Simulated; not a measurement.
## Run report: WO₂, single-point calculation (part 1 of 2)

WO₂ (slab, 24 atoms in the cell), computed with DFT PBEsol, scalar-relativistic, plane waves, PAW, no spin polarisation.

The structure derives from an entry of the Crystallography Open Database. It belongs to a series of runs on one base structure; here: (1 1 0) slab cut from the bulk. Figures and captions count atoms from 1; the log counts them from 0 in places.

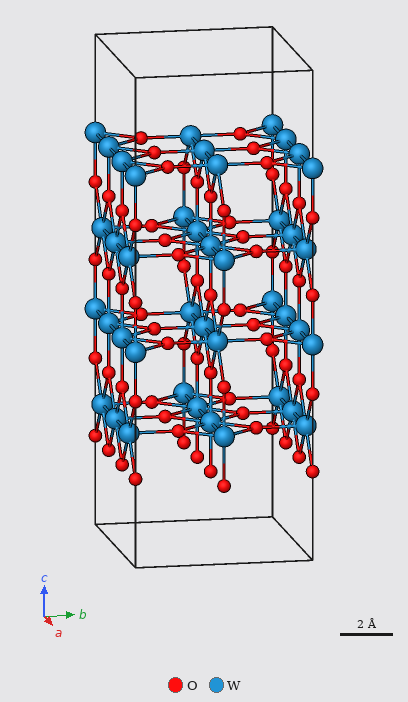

**Figure 1.** The structure as given in the input (ball-and-stick view of the 3 × 1 repeat of the cell, with the vacuum cut short, seen slightly off an axis).

## The input
```yaml
crystal:
  lattice:
    - [2.6697137336, 0.0, 0.0]
    - [0.0, 7.0076614623, 0.0]
    - [0.0, 0.0, 27.4758586654]
  atoms:
    - { symbol: O, position: [0.0, 0.5, 0.2729669013] }
    - { symbol: O, position: [0.0, 0.0, 0.2884314667] }
    - { symbol: W, position: [0.0, 0.5, 0.3444611718] }
    - { symbol: W, position: [0.5, 0.0, 0.3444611718] }
    - { symbol: O, position: [0.5, 0.2803169763, 0.3444611718] }
    - { symbol: O, position: [0.5, 0.7196830237, 0.3444611718] }
    - { symbol: O, position: [0.0, 0.0, 0.4004908769] }
    - { symbol: O, position: [0.0, 0.5, 0.4159554423] }
    - { symbol: W, position: [0.0, 0.0, 0.4719851474] }
    - { symbol: W, position: [0.5, 0.5, 0.4719851474] }
    - { symbol: O, position: [0.5, 0.7803169763, 0.4719851474] }
    - { symbol: O, position: [0.5, 0.2196830237, 0.4719851474] }
    - { symbol: O, position: [0.0, 0.5, 0.5280148526] }
    - { symbol: O, position: [0.0, 0.0, 0.5434794179] }
    - { symbol: W, position: [0.0, 0.5, 0.5995091231] }
    - { symbol: W, position: [0.5, 0.0, 0.5995091231] }
    - { symbol: O, position: [0.5, 0.2803169763, 0.5995091231] }
    - { symbol: O, position: [0.5, 0.7196830237, 0.5995091231] }
    - { symbol: O, position: [0.0, 0.0, 0.6555388282] }
    - { symbol: O, position: [0.0, 0.5, 0.6710033936] }
    - { symbol: W, position: [0.0, 0.0, 0.7270330987] }
    - { symbol: W, position: [0.5, 0.5, 0.7270330987] }
    - { symbol: O, position: [0.5, 0.7803169763, 0.7270330987] }
    - { symbol: O, position: [0.5, 0.2196830237, 0.7270330987] }
basis:
  ecutwfc: 420
kpoints:
  mp_grid: { grid: [13, 5, 1] }
hamiltonian:
  xc: pbesol
scf:
  occupations: { method: gaussian, width: 0.1 }
output:
  forces: true
  stress: true
  eigenvalues: true
efield:
  axis: 3
  dipole_correction: true
```

Run on 2 threads of an x86-64 CPU, shared host.

## Log
```
Engine: dft, x86_64-unknown-linux-gnu
Pseudopotentials: kind: paw
Pseudopotential: O, paw, valence charge 6, recommended cutoff 420 eV (normal), O.paw
Pseudopotential: W, paw, valence charge 14, recommended cutoff 420 eV (normal), W.paw
Functional definition: PBEsol
  exchange = pbesol_x
  correlation = pbesol_c
Crystal: 24 atoms, lattice volume = 514.031 Å³
Basis set: ecut = 420 eV, 10133 PW (Γ), exchange–correlation on 36×96×384 points (8 copies of the dense FFT grid, shifted against one another)
Bands: 128, of which v1, the nominal top of the filled ones, is band 104 counted from 1 (103 counted from 0)
Symmetry: 4 space group operations
Space group: Pmm2 (ITA 25), of the structure as read, at distance tolerance 8.0e-5 Å
k-points: 21 of 65
Non-local potential: O, projectors of the file, l = 0: 2, l = 1: 2, l = 2: 1
Non-local potential: W, projectors of the file, l = 0: 3, l = 1: 2, l = 2: 2, l = 3: 1
PAW form: soft (Blöchl's): semilocal exchange-correlation on the pseudo side does not see the compensation charge
PAW frozen core: O, regenerated for the run's functional, and the local potential with it (the file was generated under x = pbe(κ = 0.804, μ = 0.2195149727645171), c = pbe(β = 0.06672455060314922))
PAW frozen core: W, regenerated for the run's functional, and the local potential with it (the file was generated under x = pbe(κ = 0.804, μ = 0.2195149727645171), c = pbe(β = 0.06672455060314922))
PAW one-centre angular grid: O, 110 points (default); XC on 64 Gauss nodes
PAW one-centre angular grid: W, 590 points (default); XC on 64 Gauss nodes
Initial density: superposition of atomic densities (neutral atoms: chi_scale 0, normalization atom), corrected by the library's trained network
Initial wavefunctions: pseudopotential atomic-orbital guess
Functional: x = pbesol(κ = 0.804, μ = 0.12345679012345678), c = pbesol(β = 0.046)
SCF iter   1: F=—  HF=-91024.867264 eV  |F-HF|=—  |Δ(HF+E_count)|=         —  Δρ=1.92e-2  dr2=1.77e1  ethr=1.77e-3  p=0.480 e·Å  D=1.69e-1 V/Å  ΔV_dip=-4.64 eV  dr2_dipole=7.06e0  V_vac-E_F(+/−)=4.18/8.82 eV  ⟨swp⟩=7.4  Hψ=13590  notcnv=0  defer=50
efield: sawtooth ramp at fractional position 0.9500 (placed from the atoms, in the widest stretch of the axis that holds none; the zero of the levels goes with the place), width 0.1000; the density the first Hamiltonian is built on has a dipole p = 0.480 e·Å; the dipole correction subtracts the counter field D = 1.69e-1 V/Å, which shifts the + side's vacuum level by -4.64 eV against the − side's; the planar-averaged density in the ramp window peaks in size at 1.4e-4 e/Å³
preconditioner: auto → LDOS  [metal: Δε(μ)=0.013 eV  Ē_g=10.612 eV  σ=0.100 eV  W_gap=0.07  n_scr=84 (ndim 8)  ℏωp=19.7 eV  f_vac=0.459  D(μ)=9.75/eV (n_scr^D=56)  β→1.0]
SCF iter   2: F=—  HF=-91024.734501 eV  |F-HF|=—  |Δ(HF+E_count)|=   1.33e-1  Δρ=1.96e-2  dr2=4.33e0  ethr=1.77e-3  p=0.475 e·Å  D=1.67e-1 V/Å  ΔV_dip=-4.59 eV  dr2_dipole=8.40e-1  V_vac-E_F(+/−)=3.99/8.58 eV  ⟨swp⟩=2.0  Hψ=4535  notcnv=0  defer=306
SCF iter   3: F=—  HF=-91024.369147 eV  |F-HF|=—  |Δ(HF+E_count)|=   3.65e-1  Δρ=2.59e-3  dr2=9.61e-2  ethr=1.77e-3  p=0.478 e·Å  D=1.68e-1 V/Å  ΔV_dip=-4.63 eV  dr2_dipole=4.06e-3  V_vac-E_F(+/−)=4.07/8.69 eV  ⟨swp⟩=2.2  Hψ=3700  notcnv=0  defer=306
SCF iter   4: F=—  HF=-91024.369946 eV  |F-HF|=—  |Δ(HF+E_count)|=   7.99e-4  Δρ=1.17e-3  dr2=2.15e-2  ethr=4.62e-5  p=0.477 e·Å  D=1.68e-1 V/Å  ΔV_dip=-4.61 eV  dr2_dipole=1.90e-3  V_vac-E_F(+/−)=4.07/8.68 eV  ⟨swp⟩=2.2  Hψ=4117  notcnv=0  defer=295
SCF iter   5: F=—  HF=-91024.370566 eV  |F-HF|=—  |Δ(HF+E_count)|=   6.20e-4  Δρ=5.67e-4  dr2=3.35e-3  ethr=1.03e-5  p=0.473 e·Å  D=1.66e-1 V/Å  ΔV_dip=-4.57 eV  dr2_dipole=1.51e-3  V_vac-E_F(+/−)=4.09/8.66 eV  ⟨swp⟩=1.9  Hψ=2611  notcnv=0  defer=295
SCF iter   6: F=—  HF=-91024.371361 eV  |F-HF|=—  |Δ(HF+E_count)|=   7.94e-4  Δρ=2.51e-4  dr2=4.47e-4  ethr=1.61e-6  p=0.471 e·Å  D=1.66e-1 V/Å  ΔV_dip=-4.55 eV  dr2_dipole=5.65e-7  V_vac-E_F(+/−)=4.10/8.65 eV  ⟨swp⟩=2.0  Hψ=4026  notcnv=0  defer=293
SCF iter   7: F=—  HF=-91024.371450 eV  |F-HF|=—  |Δ(HF+E_count)|=   8.87e-5  Δρ=1.58e-4  dr2=1.78e-4  ethr=2.15e-7  p=0.470 e·Å  D=1.66e-1 V/Å  ΔV_dip=-4.55 eV  dr2_dipole=5.76e-5  V_vac-E_F(+/−)=4.10/8.65 eV  ⟨swp⟩=2.8  Hψ=3945  notcnv=0  defer=293
SCF iter   8: F=—  HF=-91024.371541 eV  |F-HF|=—  |Δ(HF+E_count)|=   9.10e-5  Δρ=4.87e-5  dr2=1.83e-5  ethr=8.57e-8  p=0.469 e·Å  D=1.65e-1 V/Å  ΔV_dip=-4.54 eV  dr2_dipole=7.37e-8  V_vac-E_F(+/−)=4.11/8.65 eV  ⟨swp⟩=2.6  Hψ=3784  notcnv=0  defer=293
SCF iter   9: F=—  HF=-91024.371122 eV  |F-HF|=—  |Δ(HF+E_count)|=   4.18e-4  Δρ=2.39e-5  dr2=3.39e-6  ethr=8.80e-9  p=0.469 e·Å  D=1.65e-1 V/Å  ΔV_dip=-4.54 eV  dr2_dipole=6.44e-9  V_vac-E_F(+/−)=4.12/8.65 eV  ⟨swp⟩=3.0  Hψ=5237  notcnv=0  defer=293
SCF iter  10: F=—  HF=-91024.371124 eV  |F-HF|=—  |Δ(HF+E_count)|=   1.79e-6  Δρ=1.17e-5  dr2=7.41e-7  ethr=1.63e-9  p=0.469 e·Å  D=1.65e-1 V/Å  ΔV_dip=-4.54 eV  dr2_dipole=2.22e-10  V_vac-E_F(+/−)=4.12/8.65 eV  ⟨swp⟩=2.4  Hψ=4248  notcnv=0  defer=293
SCF iter  11: F=—  HF=-91024.371125 eV  |F-HF|=—  |Δ(HF+E_count)|=   8.03e-7  Δρ=3.74e-6  dr2=1.03e-7  ethr=3.56e-10  p=0.469 e·Å  D=1.65e-1 V/Å  ΔV_dip=-4.54 eV  dr2_dipole=3.03e-10  V_vac-E_F(+/−)=4.12/8.65 eV  ⟨swp⟩=2.3  Hψ=3891  notcnv=0  defer=293
SCF iter  12: F=-91024.371125 eV  HF=-91024.371125 eV  |F-HF|=5.81e-8  |Δ(HF+E_count)|=   4.07e-7  Δρ=1.93e-6  dr2=3.90e-8  ethr=4.81e-11  p=0.469 e·Å  D=1.65e-1 V/Å  ΔV_dip=-4.54 eV  dr2_dipole=5.48e-10  V_vac-E_F(+/−)=4.12/8.65 eV  ⟨swp⟩=16.1  Hψ=12745  notcnv=0
WARN: efield: at this solve's end the planar-averaged density reaches 1.37e-5 e/Å³ inside the ramp window [0.9136, 0.0864] (bound 1e-5 e/Å³); the window's nearer edge stands 5.13 Å from this solve's nearest atom along the axis. Its work functions, free energy, forces, stress, dipole, levels and responses can be off, and this figure does not tell by how much. A short vacuum, a low `basis.ecutwfc` or `basis.ecutrho_ratio` and negative occupations (`scf.occupations.method`) can put density there. See the manual's quickstart, § The vacuum guard
SCF 1 converged in 12 iterations: F = -91024.371125 eV  dr2 = 3.90e-8
  greatest PAW one-centre occupation: 1.000 electrons in one spin orbital (limit 2), on the W atom at site 3 (counted from 0), in its partial waves of l = 0
```

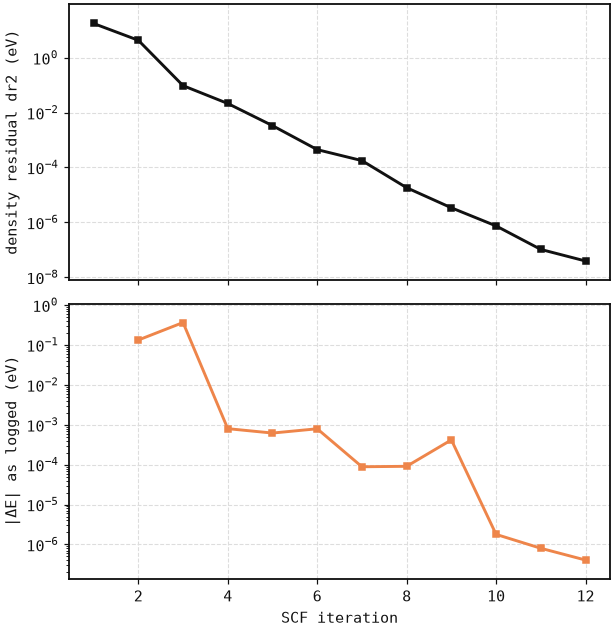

**Figure 2.** Convergence of the self-consistent field: density residual dr2 and size of the energy change against the SCF iteration. The residual falls at every step.

```
SCF converged after 12 iterations
Free energy (F): -91024.371125 eV
Harris-Foulkes:  -91024.371125 eV  (|F-HF|=5.81e-8)
Internal energy: -91024.313093 eV  (E = F + TS)
E sigma→0 (E₀):  -91024.342109 eV
Entropy (-TS):   -0.058033 eV (-2.418 meV/atom)
Fermi energy:    4.089099 eV
Dipole field:    D = 0.165077 V/Å  (p = 0.468936 e·Å, saw-weighted, corrected)
Work function:   Φ+ = 4.1176 eV   Φ− = 8.6533 eV
Levels:          The Fermi level and band energies are counted from a zero that moves with the ramp; work functions are not
Vacuum region:   at the solve's end the planar-averaged density reaches 1.37e-5 e/Å³ inside the ramp window [0.9136, 0.0864] (bound 1e-5 e/Å³)
--- Per-component energies (eV) ---
  E_band       = -3440.849157
  E_kinetic    = 6387.024454
  E_local      = -247066.277589  (includes V_loc(G=0)·N_el)
  E_nonlocal   = 794.896253
  E_hartree    = 120715.500443
  E_xc         = -3270.548127
  E_vxc        = -3382.639266  (∫ρ·V_xc dr)
  E_paw        = -69923.754736  (= ΣΔE_a)
  E_vpaw       = -1585.118873  (= ΣTr[D̂ρ^β])
  E_aug_tail   = 0.038538  (compensation charges beyond the density's cutoff)
  E_efield     = 0.038705  (sawtooth field / dipole correction)
  E_vefield    = -19.765182  (∫n·V_field dr)
  E_ewald      = 101336.430022
  E_core_change = 2.338944  (= ΣΔE_core)
  E_smearing   = -0.058033  (= −TS)
  E_closure    = 0.000000  (closes the sum)
  Σ components = -91024.371125   (vs F -91024.371125, Δ=0.00e0)
--- Forces (eV/Å), atoms counted from 1 ---
  atom   1  O      0.00000000     0.00000000     6.64048931
  atom   2  O      0.00000000     0.00000000     4.00797739
  atom   3  W      0.00000000     0.00000000    -9.23988385
  atom   4  W      0.00000000     0.00000000    -4.95366100
  atom   5  O      0.00000000    -0.16050499     1.12090124
  atom   6  O      0.00000000     0.16050499     1.12090124
  atom   7  O      0.00000000     0.00000000     0.10215949
  atom   8  O      0.00000000     0.00000000     1.21087254
  atom   9  W      0.00000000     0.00000000     0.16188222
  atom  10  W      0.00000000     0.00000000    -0.23459470
  atom  11  O      0.00000000    -0.03975042    -0.06459676
  atom  12  O      0.00000000     0.03975042    -0.06459676
  atom  13  O      0.00000000     0.00000000     0.20307815
  atom  14  O      0.00000000     0.00000000     0.16617361
  atom  15  W      0.00000000     0.00000000     0.11975408
  atom  16  W      0.00000000     0.00000000     0.10321221
  atom  17  O      0.00000000    -0.12420781     0.00558904
  atom  18  O      0.00000000     0.12420781     0.00558904
  atom  19  O      0.00000000     0.00000000     0.98897654
  atom  20  O      0.00000000     0.00000000     0.09366383
  atom  21  W      0.00000000     0.00000000    -2.05444504
  atom  22  W      0.00000000     0.00000000    -0.90132882
  atom  23  O      0.00000000    -0.48408309     0.73093010
  atom  24  O      0.00000000     0.48408309     0.73093010
  max |Σ_I F_I| component: 2.68e-5 eV/Å
--- Stress (GPa, compression-positive) ---
        1.361413       0.000000       0.000000
        0.000000      -0.368219       0.000000
        0.000000       0.000000      -6.303586
  P = ⅓ Tr σ = -1.7701 GPa (-17.701 kbar)
--- Band table (eV; the first three rows and the last of 21) ---
```

Run time: the PBEsol single point behind this (24 atoms in its input) took 56 s on 2 threads (processor not recorded). The program was a development build.
